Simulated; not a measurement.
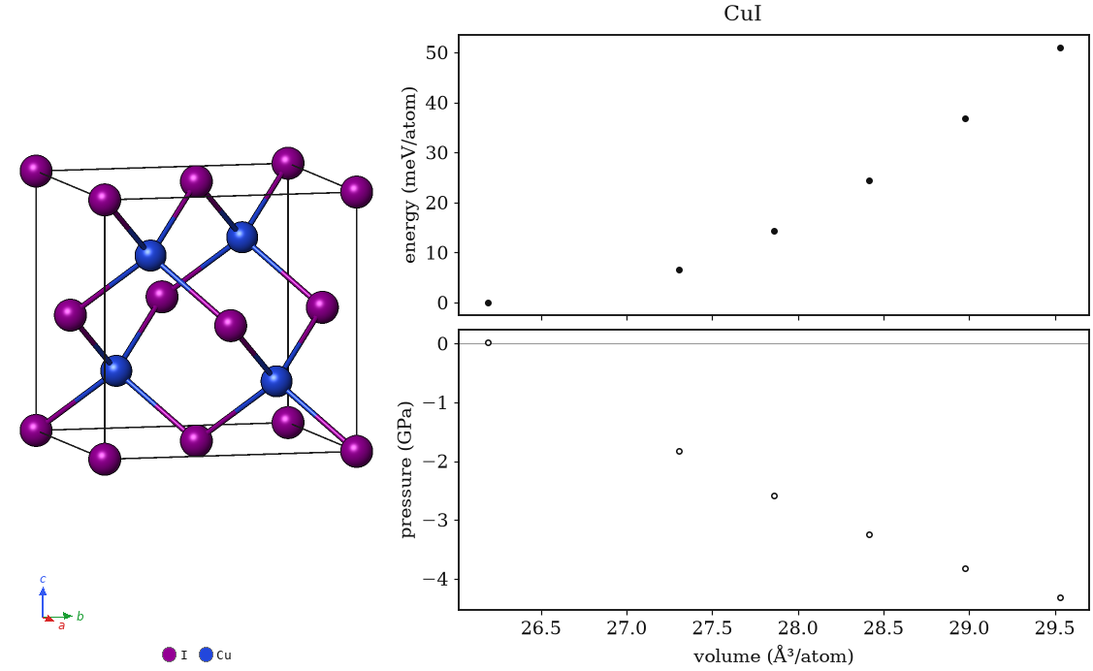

The picture above shows the energy and pressure against volume for CuI, space group F-43m (No. 216). The conventional cell is drawn beside the plot.

Cell as given: a = 4.287 Å, b = 4.287 Å, c = 4.287 Å, α = 60.00°, β = 60.00°, γ = 60.00°; 2 atoms.

How it was computed, with an electronic-structure code: all-electron LAPW DFT, no spin polarisation; energies at scaled volumes of the given cell, shape and fractions fixed, counted from the fit's minimum, third-order Birch-Murnaghan fit. Level: PBEsol.

k mesh 8×8×8; occupations Fermi–Dirac; smearing width 0.05 eV; potentials all electron LAPW, scalar relativistic; program settings basis error eV/atom 0.001.

The point at volume 26.75 Å³/atom is left out of the plot. What does the calculation give there?

```json
{"volume (Å³/atom)": "26.75", "energy (meV/atom)": "1.70", "pressure (GPa)": "-0.97"}
```

Limits of the calculation: the fit and the printed pressures may not fully agree, or the minimum may lie near the end of the range.

Time and hardware: the PBEsol equation of state behind this (2 atoms in its input) took 2.1 min of wall time on one thread of Intel Xeon Platinum 8259CL (Skylake/Cascade Lake). The host was shared, so the time is rough. The program was a development build.
